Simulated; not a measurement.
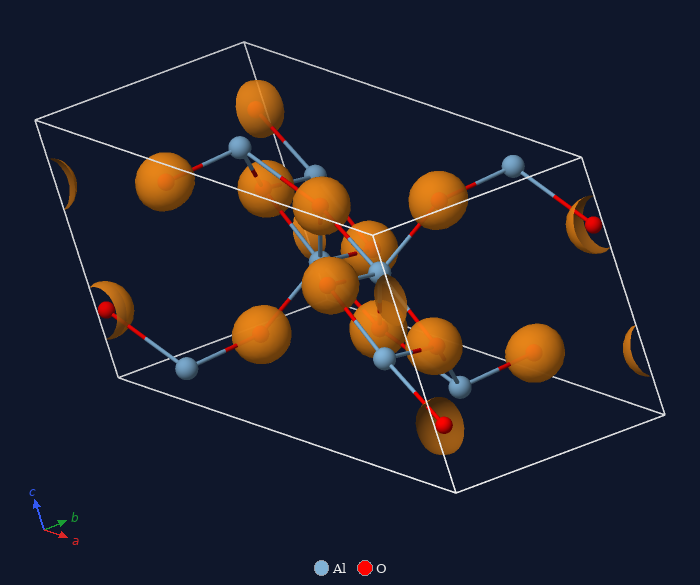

*Al₂O₃. Density of the Kohn–Sham states from −18.5 to −16.0 eV about the valence-band maximum (a separate group of bands (semicore or deep states)), scaled to one electron a cell: orange surface at 0.06 1/Å³, in the conventional cell seen at an oblique angle.*

Space group C2/c. This isn't the usual form at ambient conditions. The cell comes from a database of computed structures, not from a measurement.

Computed with DFT PBE, scalar-relativistic, plane waves, PAW.

In a PAW calculation such maps are meaningful between the atoms, not at the nuclei.

Input

```
crystal:
  lattice:
    - [4.4334771845, -2.8698963189, 0.0]
    - [4.4334771845, 2.8698963189, 0.0]
    - [-2.1885524425, 0.0, 4.657856567]
  atoms:
    - { symbol: Al, position: [0.072749, 0.257976, 0.581043] }
    - { symbol: Al, position: [0.927251, 0.742024, 0.418957] }
    - { symbol: Al, position: [0.257976, 0.072749, 0.081043] }
    - { symbol: Al, position: [0.742024, 0.927251, 0.918957] }
    - { symbol: O, position: [0.180622, 0.392686, 0.354953] }
    - { symbol: O, position: [0.042642, 0.957358, 0.25] }
    - { symbol: O, position: [0.607314, 0.819378, 0.145047] }
    - { symbol: O, position: [0.819378, 0.607314, 0.645047] }
    - { symbol: O, position: [0.957358, 0.042642, 0.75] }
    - { symbol: O, position: [0.392686, 0.180622, 0.854953] }
basis:
  ecutwfc: 500
  fft_grid_basis: typed
kpoints:
  mp_grid: { grid: [6, 6, 6] }
hamiltonian:
  xc: pbe
scf:
  occupations: { method: gaussian, width: 0.05 }
  n_extra_bands: 10
output:
  forces: true
  stress: false
  eigenvalues: true
  bader: false
  write_density: false
  volumetric_format: npy
  band_densities:
    - { e_range: [-2.9, -2.29] }
    - { e_range: [2.29, 2.9] }
    - { e_range: [-8.62, -6.5] }
    - { e_range: [-6.5, -4.4] }
    - { e_range: [-8.63, -2.27] }
    - { e_range: [-20.81, -18.26] }
  dos:
    e_range: [-30, 8]
    de: 0.02
    method: { smearing: { sigma: 0.03, scheme: gaussian } }
    projected: { site_lists: { Al: [Al], O: [O] } }
checkpoint:
  read: start.run
  write: ck
  compress: false
  write_wavefunctions: false
  write_every: 100000
```

Command:

```sh
dft run input.yaml --threads 2 --pin off --max-ram 4096MiB --backend cpu --events-out ev --progress --plain --runs-dir out
```

The picture shows the conventional cell (a = 8.87 Å, b = 5.74 Å, c = 5.15 Å, α = 90.00°, β = 115.17°, γ = 90.00°).

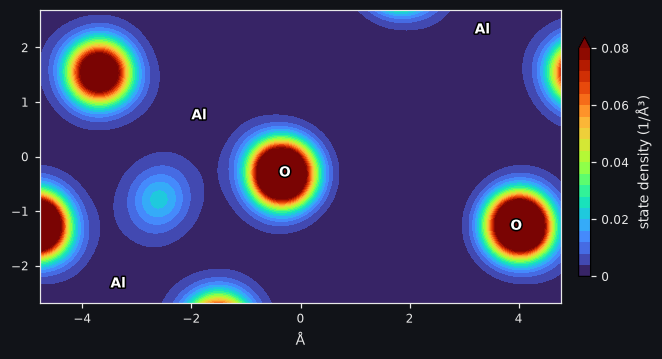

Second picture: a map on the (010) plane of the conventional cell.

**What is the character of these states?**

Projected on a minimal set of atomic orbitals (Löwdin), they are O 2s (75 %) and Al 3p (15 %).
- In space (atomic cells sized by Bader volumes) the density divides as O over 95 % and Al little. The two measures disagree here: the projection uses a minimal set of atomic orbitals, while the spatial cells share out diffuse density by volume.
- The group holds 12 electrons when full, in the cell of the calculation (10 atoms).
- Little of the density lies between the atoms' surroundings.

Of two timed runs behind this (inputs of 10 atoms), the shorter took 10 s of wall time and the longer 93 s, on 2 threads of Intel Xeon Platinum 8259CL (Skylake/Cascade Lake). The hosts were shared with other jobs. The program was a development build.
